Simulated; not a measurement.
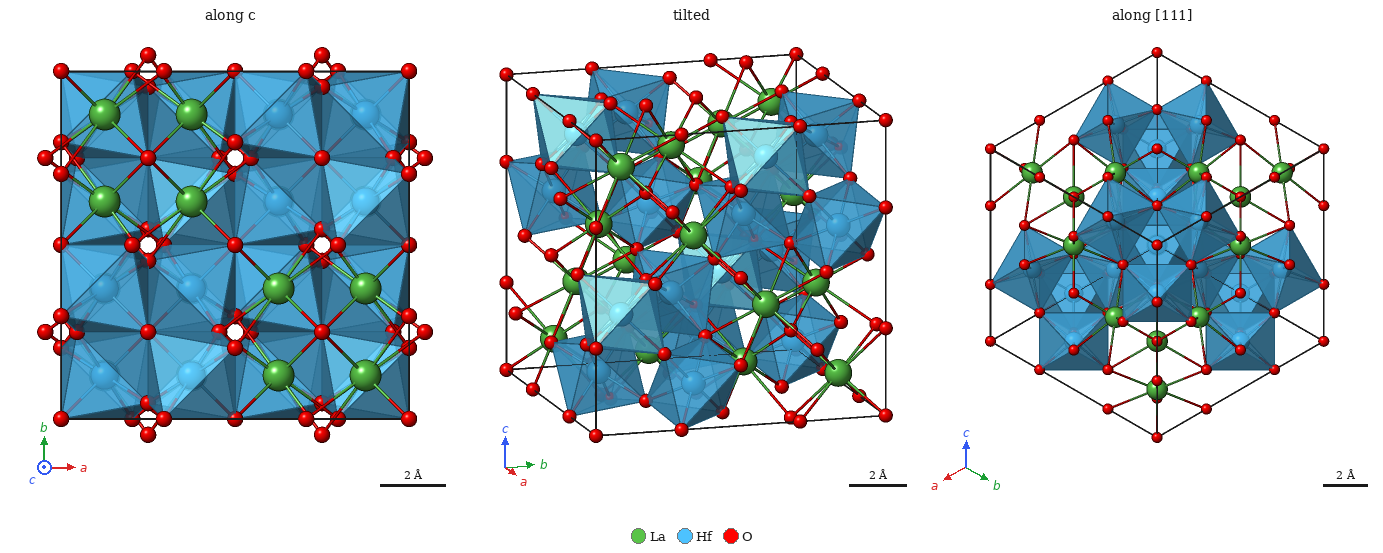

The image is a polyhedral drawing of a crystal, viewed along the c axis, slightly off an axis and along [111]. Atoms at the boundary of the conventional unit cell (the box) are drawn once for each face, edge or corner they touch. Some neighbours outside the box are added.

The box has a = 10.739 Å, b = 10.739 Å, c = 10.739 Å, α = 90.00°, β = 90.00°, γ = 90.00°.

Pairs joined by sticks: Hf–O up to 2.62 Å, La–O up to 3.32 Å (cut-off distances).

The composition is La$_{2}$Hf$_{2}$O$_{7}$.

> Identify the Bravais lattice.

Face-centred cubic.

> What is Hf bonded to?

Each Hf has six O in a distorted octahedral arrangement at about 2.1 Å. Some metal-metal contacts may not be counted.

> What is the coordination of La?

Eight O in a distorted cubic arrangement at about 2.3 to 2.6 Å. Some metal-metal contacts may not be counted.

> How far does the bonding extend?

The bonds build a three-dimensional framework.

> Describe the polyhedral units and how they are joined.

The polyhedra are HfO6 octahedra; they share corners.

Origin of the cell: a structure listed in the Materials Project. Earlier steps of the study may have refined or changed the cell and positions. It was run through an electronic-structure code as a DFT input.

At this level of theory the cell isn't at rest (compressed, at 5 GPa), so its distances can differ from those at equilibrium, the more so the softer the solid.

Timing: the PBE single point behind this (22 atoms in its input) took 28 s of wall time on one thread of Arm Neoverse V2, with a peak memory of 0.76 GiB. Launch command: `dft run input.yaml --threads 1 --pin off --max-ram 2560MiB --backend cpu --events-out ev --progress --plain --runs-dir out`. The host was shared, so the time is rough. The program was a development build.
